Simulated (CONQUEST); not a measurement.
## Na: 7 runs along one coordinate

System: Na (P6₃/mmc, 4 atoms in the cell).
Method: Kohn-Sham DFT of a periodic cell, PBEsol, PseudoDojo NC PBEsol, no spin polarisation (CONQUEST 1.3).

The 7 runs differ only in the geometry, by an even scaling of the cell at fixed fractional positions. The structure derives from an entry of the Crystallography Open Database.

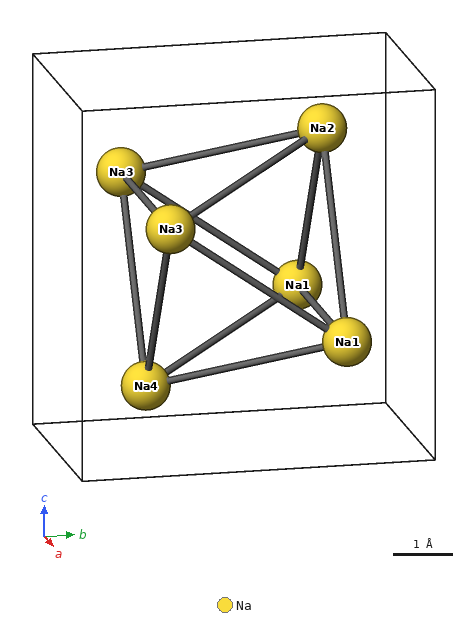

Figure 1. The structure of run 4 (ball-and-stick view of the cell of the calculation, seen slightly off an axis; atoms are numbered from 1 in the order of the input).

## Input of run 4
```
IO.Title Na
IO.Coordinates coords.dat
IO.FractionalAtomicCoords T
IO.Iprint 2
IO.Iprint_init 1
General.NumberOfSpecies 1
General.PseudopotentialType hamann
AtomMove.TypeOfRun static
AtomMove.FullStress T
Grid.PointsAlongX 36
Grid.PointsAlongY 60
Grid.PointsAlongZ 64
DM.SolutionMethod diagon
Diag.MPMesh T
Diag.GammaCentred T
Diag.MPMeshX 7
Diag.MPMeshY 5
Diag.MPMeshZ 4
Diag.kT 0.00183747
minE.SCTolerance 1e-6
SC.MaxIters 100
IO.AtomChargeOutput T
%block ChemicalSpeciesLabel
1 22.990 Na
%endblock
```

Command:
```bash
OMP_NUM_THREADS=1 Conquest
```

Lattice vectors (Å) and fractional positions of run 4:
```
   3.767000    0.000000    0.000000
   0.000000    6.154000    0.000000
   0.000000    0.000000    6.524635
Na  0.000000  0.750000  0.333333
Na  0.500000  0.750000  0.833333
Na  0.000000  0.250000  0.666667
Na  0.500000  0.250000  0.166667
```

Run 5 has the same physical settings and fractional positions; its lattice vectors (Å) are:
```
   3.791948    0.000000    0.000000
   0.000000    6.194756    0.000000
   0.000000    0.000000    6.567846
```

## Results, with one run withheld

```tsv
run	volume per atom (Å³)	free energy per atom, from the lowest run given (meV)	pressure (GPa)
1	35.545	0.26	0.15
2	36.301	0.00	−0.03
3	37.057	0.55	−0.19
4	37.814	1.81	−0.34
5	38.570	?	?
6	39.326	6.24	−0.59
7	40.083	9.30	−0.70
```

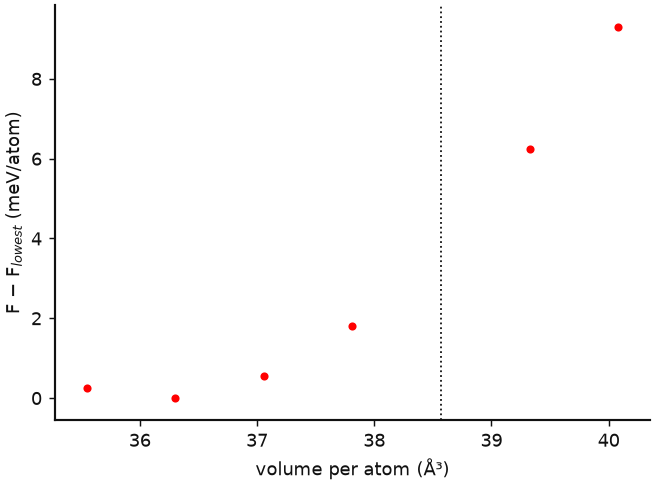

Figure 2. Free energy per atom of the runs given; the dotted line marks run 5.

What should run 5 give?

A cubic polynomial in V^(−2/3) (the Birch–Murnaghan form), fitted to the 6 runs given, misses them by under 0.01 meV per atom. With x = V^(−2/3) − 0.08905 Å⁻², it reads F = 1.4426 − 1208.6 x + 2.5242e+05 x² − 4.7582e+05 x³ (meV per atom). At run 5 it gives 3.73 meV per atom, and the run itself gives 3.73. The slope of the fit gives a pressure −dF/dV of −0.47 GPa there, and the run prints −0.47 GPa. The fit has its minimum at 36.153 Å³ per atom, where V d²F/dV² gives 8.2 GPa. Cell shape and fractional positions are held, so this is the stiffness under even scaling; the relaxed bulk modulus wasn't computed.

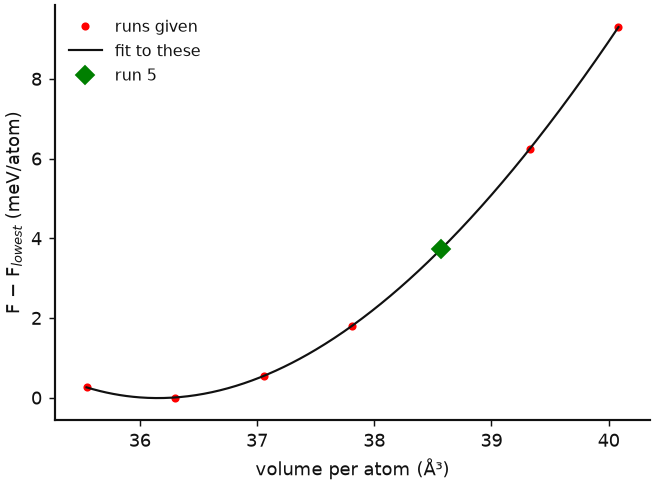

Figure 3. The fit and the withheld run.

## Some lines of the output (run 5)
```
[...]
      Using Fermi-Dirac smearing
          Free Energy (E-TS)               :      -182.503909557083460 Ha
          DFT Total Energy                 :      -182.496145408904283 Ha
          Free Energy (E-TS)               :      -182.498809637964257 Ha
          DFT Total Energy                 :      -182.497387928681121 Ha
          Free Energy (E-TS)               :      -182.497946413710935 Ha
          DFT Total Energy                 :      -182.497592008331026 Ha
          Free Energy (E-TS)               :      -182.497945800806008 Ha
          DFT Total Energy                 :      -182.497592032054769 Ha
          Free Energy (E-TS)               :      -182.497945893407007 Ha
          DFT Total Energy                 :      -182.497592167182347 Ha
      | Free Energy as E-TS      =      -182.497945893407007 Ha
      |* DFT total energy        =      -182.497592167182347 Ha
    force: Average pressure:     -0.47063430 GPa
```

Notes: With a small basis of atomic orbitals these values can differ much from converged plane-wave results.

Timing: 7 timed runs behind this (PBEsol equation of state) took 45 to 61 s of wall time each (median 52 s), on one thread of Intel Xeon Platinum 8375C (Ice Lake). The hosts were shared with other jobs, which can slow a run.
